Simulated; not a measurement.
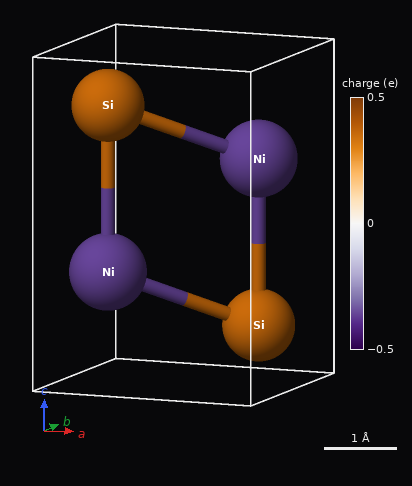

Shown here is a ball-and-stick view of the crystal, taken slightly off an axis. The simulation cell is outlined; an atom on or near a face, edge or corner is repeated at each equivalent position. The atoms of this SiNi cell are coloured by their Bader charge.

Computational set-up: unnamed code, DFT, PAW plane waves, r2SCAN, plane-wave cutoff 500 eV, the zone sampled with 10×11×7 points, Gaussian smearing of 0.21 eV, no spin polarisation (a spin-restricted run, not always the ground state).

### Which element is the most positive, and which the most negative?

Most positive: Si; most negative: Ni. Charges: about Si +0.4 e; Ni -0.4 e.

About the cell: it is a structure as deposited in the Crystallography Open Database, scaled to 101.2 % of the listed volume, and it is unrelaxed. The program was used for an electronic-structure calculation on it.

At this level of theory the cell isn't at rest (stretched, at -7 GPa), so its distances can differ from those at equilibrium, the more so the softer the solid.

Run time: the run behind this (4 atoms in its input) took 40 s on one thread (processor not recorded). The program was a development build.
